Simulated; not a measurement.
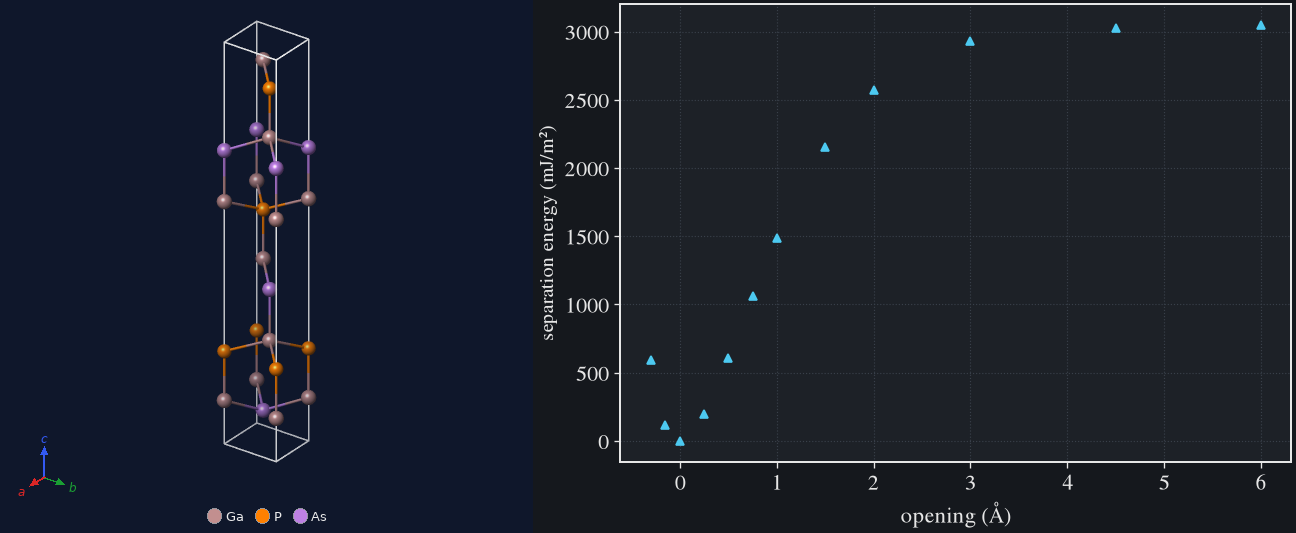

Plotted: separation energy against opening for Ga₂AsP, space group R3m (No. 160). The cell is drawn beside the plot.

Starting cell:
```xyz
12
Lattice="-1.9648 -3.4032 0.0000 1.9648 -3.4032 0.0000 0.0000 0.0000 19.2615" Properties=species:S:1:pos:R:3 pbc="T T T"
Ga    0.0000   -6.8064   11.6159
Ga    0.0000   -2.2688   18.0364
Ga    0.0000   -4.5376    5.1954
Ga    0.0000   -6.8064    2.0788
Ga    0.0000   -2.2688    8.4993
Ga    0.0000   -4.5376   14.9198
P     0.0000   -6.8064    4.4398
P     0.0000   -2.2688   10.8603
P     0.0000   -4.5376   17.2808
As   -1.9648   -3.4032   14.0669
As    0.0000   -2.2688    1.2259
As    0.0000   -4.5376    7.6464
```

How it was computed, with an electronic-structure code: rigid opening of a crystal across a plane by lengthening cell vector c along the normal, one cut a cell, unrelaxed, by plane-wave density functional theory with PAW datasets, free energies less that of the undisturbed cell; scalar-relativistic. Level: r2SCAN, no spin polarisation.

```tsv
setting	value
wave cutoff	500 eV
k mesh	8×8×2
occupations	Gaussian
smearing width	0.05 eV
k shift	(0, 0, 0) (mesh steps)
start	relaxed
height of the cut	0 (fraction of cell vector c)
```

From this curve and the settings, what does the calculation give for the traction and gap on the k mesh at the same points?

The traction goes from −48.29 GPa at opening −0.30 Å to 0.09 GPa at 6.00 Å, not monotonically, with a high of 17.85 GPa at 0.75 Å. The gap on the k mesh is closed at 5 of the 12 points and is largest, 1.484 eV, at −0.15 Å.

| opening (Å) | traction (GPa) | gap on the k mesh (eV) |
| --- | --- | --- |
| −0.30 | −48.29 | 1.427 |
| −0.15 | −17.62 | 1.484 |
| 0.00 | 0.01 | 1.463 |
| 0.25 | 13.72 | 1.242 |
| 0.50 | 17.84 | 0.861 |
| 0.75 | 17.85 | 0.447 |
| 1.00 | 16.09 | 0.094 |
| 1.50 | 10.90 | 0.000 |
| 2.00 | 6.13 | 0.000 |
| 3.00 | 1.66 | 0.000 |
| 4.50 | 0.21 | 0.000 |
| 6.00 | 0.09 | 0.000 |

Limits of the calculation: gap closes along the scan on a mesh chosen for the insulator.

Run times: 12 of the runs behind this (r2SCAN single point; inputs of 12 atoms) needed 26 to 63 s of wall time each (median 34 s), on 2 threads of Intel Xeon Platinum 8488C (Sapphire Rapids). Launch command: `dft run input.yaml --threads 2 --pin off --max-ram 5120MiB --backend cpu --events-out ev --progress --plain --runs-dir out`. The hosts were shared with other jobs. The program was a development build.
